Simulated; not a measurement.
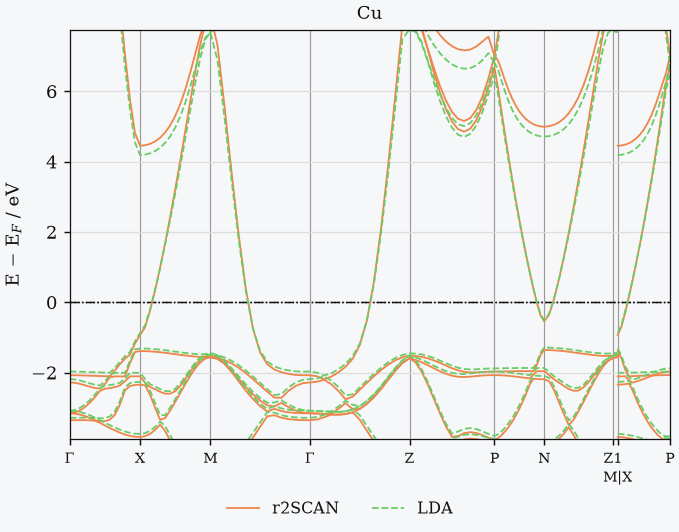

Band structures of Cu, space group I4/mmm (No. 139), 1 atom in the primitive cell (a = 2.886 Å, c = 2.752 Å (tetragonal axes)), by two methods on the same cell. Each is counted from its own Fermi level.

Q: How do the methods compare?

A: Both give a metal. Levels within 1 eV of the Fermi level in either run differ by 0.03 eV on average and by 0.07 eV at most (between M and Γ). Filled levels 1 to 5 eV under it lie 0.10 eV deeper on average in r2SCAN than in LDA.

Settings. r2SCAN: built-in PAW, no spin polarisation, no spin-orbit coupling, 13×13×13 k mesh, 500 eV cutoff, Fermi-Dirac smearing of 0.05 eV. LDA: built-in PAW, no spin polarisation, no spin-orbit coupling, 13×13×13 k mesh, 420 eV cutoff, Fermi-Dirac smearing of 0.05 eV.

In reduced coordinates of the cell that was run, X is (0, 0, 0.5), M is (−0.5, 0.5, 0.5), Z is (0.477, 0.477, −0.477), P is (0.25, 0.25, 0.25), N is (0, 0.5, 0) and Z1 is (−0.477, 0.523, 0.477). Bands are joined in order of energy. The cell is at −8 GPa in LDA and 0 GPa in r2SCAN. The PAW data sets were made with another functional. The k mesh is thin for a metal, so its Fermi level is uncertain. This isn't the form of Cu at room conditions, which is fcc.

Wall-clock times: LDA band structure, 2.1 s; r2SCAN band structure, 3.9 s. They ran on 2 threads of Arm Neoverse V1. Launch command: `dft run input.yaml --threads 2 --pin off --max-ram 5632MiB --backend cpu --events-out ev --progress --plain --runs-dir out`. Each time covers all that its run computed. The hosts were shared with other jobs. The program was a development build.
